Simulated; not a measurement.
# RbCl: single-point calculation

- system: RbCl (Pm-3m, 2 atoms in the cell)
- method: DFT PBE, scalar-relativistic, plane waves, PAW, no spin polarisation

The structure derives from a Materials Project entry. It belongs to a series of runs on one base structure; here: input drawn at random. Figures and captions count atoms from 1; the log counts them from 0 in places.

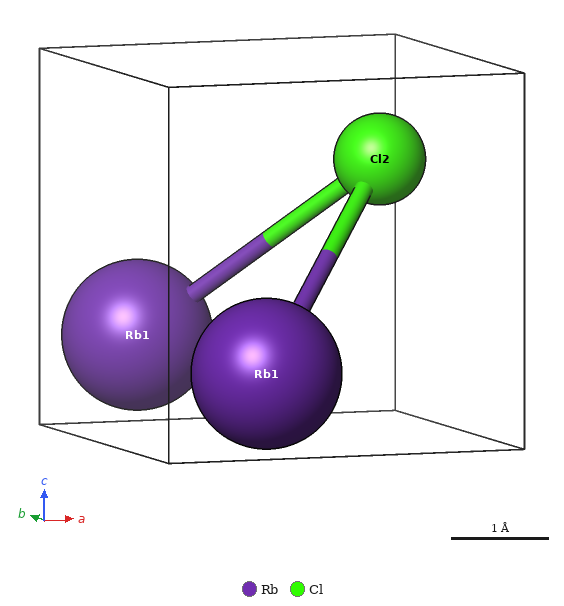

Fig. 1: The structure as given in the input (ball-and-stick view of the cell of the calculation, seen slightly off an axis; atoms are numbered from 1 in the order of the input). Near neighbours in the crystal (not all of them lie inside the picture): Rb has 8 Cl at 3.41 Å; Cl has 8 Rb at 3.41 Å.

Input:
```yaml
crystal:
  lattice:
    - [3.93597051, 0.0, 0.0]
    - [0.0, 3.93597051, 0.0]
    - [0.0, 0.0, 3.93597051]
  atoms:
    - { symbol: Rb, position: [0.267, 0.979, 0.231] }
    - { symbol: Cl, position: [0.767, 1.479, 0.731] }
basis:
  ecutwfc: 420
kpoints:
  mp_grid: { grid: [4, 4, 4] }
hamiltonian:
  xc: pbe
scf:
  occupations: { method: gaussian, width: 0.1 }
  lower_state_search: "off"
output:
  forces: true
  stress: true
  eigenvalues: true
```

Run as:
```bash
dft run input.yaml --threads 1 --pin off --max-ram 1331MiB --backend cpu --events-out ev --progress --plain --runs-dir out
```

Log:
```
Engine: dft, x86_64-unknown-linux-gnu
Pseudopotentials: kind: paw
Pseudopotential: Rb, paw, valence charge 9, recommended cutoff 420 eV (normal), Rb.paw
Pseudopotential: Cl, paw, valence charge 7, recommended cutoff 420 eV (normal), Cl.paw
Functional definition: PBE
  parameter kappa = 0.804
  parameter beta = 0.06672455060314922
  exchange = pbe_x(kappa = kappa, mu = beta*pi^2/3)
  correlation = pbe_c(beta = beta)
Crystal: 2 atoms, lattice volume = 60.976 Å³
Basis set: ecut = 420 eV, 1213 PW (Γ), exchange–correlation on 54×54×54 points (8 copies of the dense FFT grid, shifted against one another)
Bands: 12, of which v1, the nominal top of the filled ones, is band 8 counted from 1 (7 counted from 0)
Symmetry: 48 space group operations
Space group: Pm-3m (ITA 221), of the structure as read, at distance tolerance 3.9e-5 Å
k-points: 10 of 64
Non-local potential: Rb, projectors of the file, l = 0: 3, l = 1: 2, l = 2: 2
Non-local potential: Cl, projectors of the file, l = 0: 2, l = 1: 2, l = 2: 2
PAW form: soft (Blöchl's): semilocal exchange-correlation on the pseudo side does not see the compensation charge
PAW one-centre angular grid: Rb, 110 points (default); XC on 64 Gauss nodes
PAW one-centre angular grid: Cl, 110 points (default); XC on 64 Gauss nodes
Initial density: superposition of atomic densities (neutral atoms: chi_scale 0, normalization atom), corrected by the library's trained network
Initial wavefunctions: pseudopotential atomic-orbital guess
Functional: x = pbe(κ = 0.804, μ = 0.2195149727645171), c = pbe(β = 0.06672455060314922)
SCF iter   1: F=—  HF=-4350.632325 eV  |F-HF|=—  |Δ(HF+E_count)|=         —  Δρ=2.32e-4  dr2=2.93e-5  ethr=1.77e-3  ⟨swp⟩=7.7  Hψ=830  notcnv=0
preconditioner: auto → none  [insulator: Δε(μ)=4.967 eV  Ē_g=13.951 eV  σ=0.100 eV  W_gap=1.00  n_scr=6 (ndim 8)  ℏωp=17.8 eV  f_vac=0.000  D(μ)=0.00/eV (n_scr^D=0)  ε∞_Penn≈2.6]
SCF iter   2: F=—  HF=-4350.632831 eV  |F-HF|=—  |Δ(HF+E_count)|=   5.06e-4  Δρ=3.82e-4  dr2=1.42e-4  ethr=1.83e-7  ⟨swp⟩=3.6  Hψ=366  notcnv=0
SCF iter   3: F=—  HF=-4350.632808 eV  |F-HF|=—  |Δ(HF+E_count)|=   2.29e-5  Δρ=2.32e-4  dr2=5.10e-5  ethr=1.83e-7  ⟨swp⟩=2.0  Hψ=174  notcnv=0
SCF iter   4: F=—  HF=-4350.632807 eV  |F-HF|=—  |Δ(HF+E_count)|=   1.83e-6  Δρ=4.52e-5  dr2=8.11e-7  ethr=1.83e-7  ⟨swp⟩=2.0  Hψ=190  notcnv=0
SCF iter   5: F=—  HF=-4350.632812 eV  |F-HF|=—  |Δ(HF+E_count)|=   5.65e-6  Δρ=6.57e-5  dr2=4.39e-6  ethr=5.07e-9  ⟨swp⟩=3.1  Hψ=217  notcnv=0
SCF iter   6: F=—  HF=-4350.632811 eV  |F-HF|=—  |Δ(HF+E_count)|=   1.33e-6  Δρ=2.38e-5  dr2=5.71e-7  ethr=5.07e-9  ⟨swp⟩=2.0  Hψ=190  notcnv=0
SCF iter   7: F=-4350.632811 eV  HF=-4350.632811 eV  |F-HF|=6.57e-9  |Δ(HF+E_count)|=   1.91e-7  Δρ=2.88e-6  dr2=8.50e-9  ethr=6.25e-10  ⟨swp⟩=3.5  Hψ=498  notcnv=0
SCF 1 converged in 7 iterations: F = -4350.632811 eV  dr2 = 8.50e-9
  greatest PAW one-centre occupation: 0.973 electrons in one spin orbital (limit 2), on the Rb atom at site 0 (counted from 0), in its partial waves of l = 0
SCF converged after 7 iterations
Free energy (F): -4350.632811 eV
Harris-Foulkes:  -4350.632811 eV  (|F-HF|=6.57e-9)
Internal energy: -4350.632811 eV  (E = F + TS)
E sigma→0 (E₀):  -4350.632811 eV
Fermi energy:    5.108606 eV
--- Per-component energies (eV) ---
  E_band       = -87.115147
  E_kinetic    = 355.001761
  E_local      = -713.464127  (includes V_loc(G=0)·N_el)
  E_nonlocal   = 201.556516
  E_hartree    = 182.128982
  E_xc         = -238.990641
  E_vxc        = -260.600886  (∫ρ·V_xc dr)
  E_paw        = -3277.320470  (= ΣΔE_a)
  E_vpaw       = -33.865187  (= ΣTr[D̂ρ^β])
  E_aug_tail   = 0.000089  (compensation charges beyond the density's cutoff)
  E_ewald      = -859.544921
  E_smearing   = -0.000000  (= −TS)
  E_closure    = -0.000000  (closes the sum)
  Σ components = -4350.632811   (vs F -4350.632811, Δ=0.00e0)
--- Forces (eV/Å), atoms counted from 1 ---
  atom   1  Rb    -0.00000000    -0.00000000     0.00000000
  atom   2  Cl     0.00000000    -0.00000000     0.00000000
  max |Σ_I F_I| component: 3.27e-24 eV/Å
--- Stress (GPa, compression-positive) ---
        0.939105       0.000000       0.000000
        0.000000       0.939105       0.000000
        0.000000       0.000000       0.939105
  P = ⅓ Tr σ = 0.9391 GPa (9.391 kbar)
--- Band table (eV; the first three rows and the last of 10) ---
  k-point 0: bands = ["-21.9305", "-9.7666", "-5.8443", "-5.8443", "-5.8443", "2.5307", "2.5307", "2.5307", "7.5923", "8.8612", "8.8612", "13.5760"]
  k-point 1: bands = ["-21.9127", "-9.7772", "-5.9596", "-5.8099", "-5.8099", "1.7317", "2.4779", "2.4779", "8.9000", "9.3476", "10.0636", "13.3106"]
  k-point 2: bands = ["-21.8948", "-9.7928", "-6.0557", "-5.7748", "-5.7748", "1.1092", "2.4222", "2.4222", "10.2032", "10.7611", "10.9678", "12.3873"]
  k-point 9: bands = ["-21.8316", "-9.4588", "-6.1663", "-6.1663", "-6.1663", "1.4097", "1.4097", "1.4097", "12.2792", "12.2792", "12.2792", "12.3702"]
```

Results in brief:

```tsv
quantity	value
outcome	converged
space group (tolerance 0.01 Å)	Pm-3m (221)
electrons treated	16
free energy	−4350.6328 eV
Fermi energy	5.109 eV
gap on the k-point mesh	4.97 eV
pressure	0.94 GPa
largest force (length of the vector)	under 0.001 eV/Å
hardware	1 thread of an x86-64 CPU, shared host
wall time	2.2 s
peak memory	0.29 GiB
```
